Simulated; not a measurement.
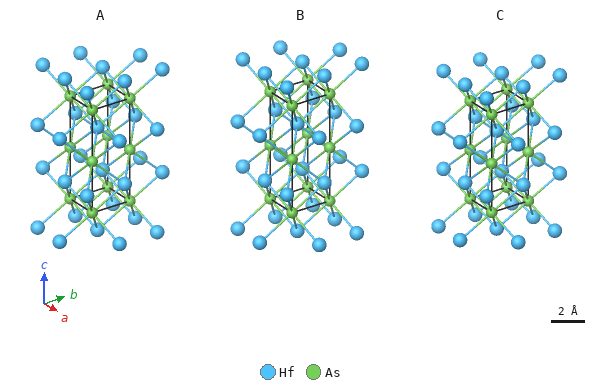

3 geometries from one relaxation of solid HfAs (a generated structure, set up in P6_3/mmc) (coarse preliminary run), in shuffled order. Style: ball-and-stick. Shown: the cell of the calculation, slightly off an axis.

Case: N → As, Zr → Hf on all its sites, cell and atoms relaxed.

Method: DFT PBEsol, scalar-relativistic, plane waves, PAW. Set-up: plane-wave cutoff 420 eV; k-point mesh 6 × 6 × 4; occupations gaussian; smearing width 0.1 eV; no spin polarisation; cell and atoms relaxed; force threshold 0.05 eV/Å; at most 60 steps.

### Order the frames from highest to lowest energy.

C, A, B. They are steps 0, 1, 4, at +0.763 eV per cell of the calculation, +86.5 meV per cell of the calculation relative to the last. The energy falls by 0.763 eV per cell of the calculation in 3 accepted moves (4 points after the start). All forces vanish by symmetry, so only the cell relaxes. Pressure: 24.31 GPa at the start and 0.05 GPa at the end. The SCF was repeated once at an unchanged geometry on a basis and grid sized afresh for the cell, which shifted the energy by 4.8 meV per cell of the calculation at most. No atom moves by more than 0.005 Å relative to the cell. Cell: a = b 3.567 → 3.648 Å (+2.3 %), c 6.135 → 6.709 Å (+9.4 %). Volume +14.4 %. Near-neighbour distances that change, for instance: As–Hf 2.568 → 2.693 Å. Among the angles between lasting bonds that change: As–Hf–As 73.3° → 77.1°, Hf–As–Hf 92.0° → 94.7°, As–Hf–As 88.0° → 85.3°. The space group stays P6_3/mmc (No. 194). Cost: 31 s on 1 thread of AMD EPYC 7R43 64-Core Processor (Zen 3) (shared host), peak memory 0.45 GiB.
